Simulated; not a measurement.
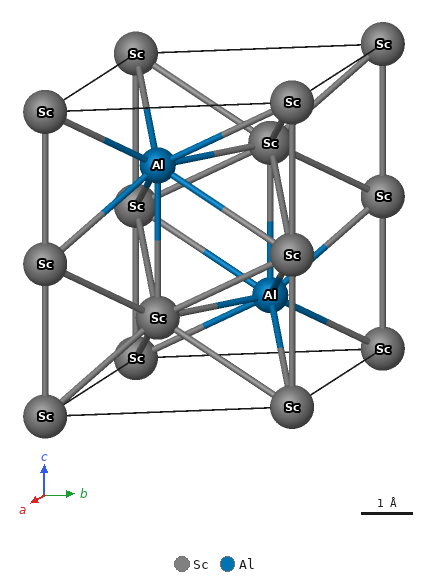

Normal modes of crystalline Sc₂Al, space group P6₃/mmc (No. 194), at the zone centre. Style: ball-and-stick. Shown: the cell of the calculation, slightly off an axis.

The calculation used DFT PBE, scalar-relativistic, plane waves, PAW.

Input file:
```yaml
crystal:
  lattice:
    - [4.899228326, 2.9e-09, 0.0]
    - [-2.4496141655, 4.2428561878, 0.0]
    - [0.0, 0.0, 6.1716340329]
  atoms:
    - { symbol: Sc, position: [0.0, 0.0, 0.0] }
    - { symbol: Sc, position: [0.0, 0.0, 0.5] }
    - { symbol: Sc, position: [0.3333333333, 0.6666666667, 0.75] }
    - { symbol: Sc, position: [0.6666666667, 0.3333333333, 0.25] }
    - { symbol: Al, position: [0.3333333333, 0.6666666667, 0.25] }
    - { symbol: Al, position: [0.6666666667, 0.3333333333, 0.75] }
basis:
  ecutwfc: 420
kpoints:
  mp_grid: { grid: [12, 12, 6] }
hamiltonian:
  xc: pbe
scf:
  occupations: { method: fermi_dirac, width: 0.15 }
output:
  eigenvalues: true
phonons:
  method: dfpt
  eigenvectors: true
  qmesh: [2, 2, 1]
  temperatures: { t_max: 1000, t_step: 100 }
  qpath:
    path:
      - [[0.0, 0.0, 0.0], [0.5, 0.0, 0.0], [0.33333333, 0.33333333, 0.0], [0.0, 0.0, 0.0], [0.0, 0.0, 0.5], [0.5, 0.0, 0.5], [0.33333333, 0.33333333, 0.5], [0.0, 0.0, 0.5]]
      - [[0.5, 0.0, 0.5], [0.5, 0.0, 0.0]]
      - [[0.33333333, 0.33333333, 0.5], [0.33333333, 0.33333333, 0.0]]
    npoints: 8
```

Launched with:
```bash
dft run input.yaml --threads 1 --pin off --max-ram 2560MiB --backend cpu --events-out ev --progress --plain --runs-dir out
```

The frequencies depend somewhat on the k-mesh and the smearing.

Give the spectrum at this point.

The calculation's cell holds 6 atoms, so there are 15 optical modes, in 10 levels. The optical modes span 2B₁g + 2E₂g + E₂u + 2A₂u + 2E₁u + B₂u. No level is unstable.

```
level  symmetry  frequency (cm⁻¹)         activity
    1       B₁g                93           silent
    2       E₂g               141     Raman-active
    3       E₂u               164           silent
    4       A₂u               198  infrared-active
    5       E₁u               200  infrared-active
    6       B₁g               217           silent
    7       A₂u               221  infrared-active
    8       B₂u               233           silent
    9       E₂g               291     Raman-active
   10       E₁u               296  infrared-active
```

In this calculation the crystal has no gap, so free carriers would screen its infrared response.

The displacement patterns (one member of each degenerate set), 6 of the levels:

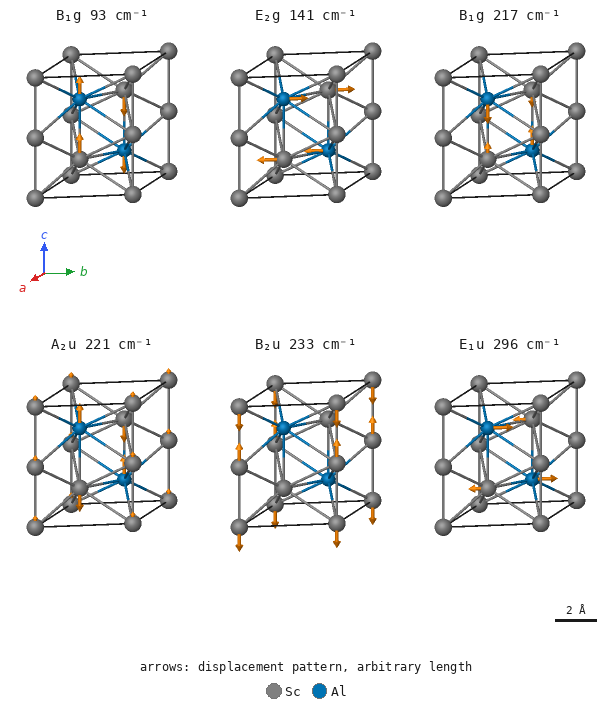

The PBE phonon run behind this took 37 min of wall time on one thread of Intel Xeon Platinum 8488C (Sapphire Rapids), with a peak memory of 2.1 GiB. The host was shared with other jobs. The program was a development build.
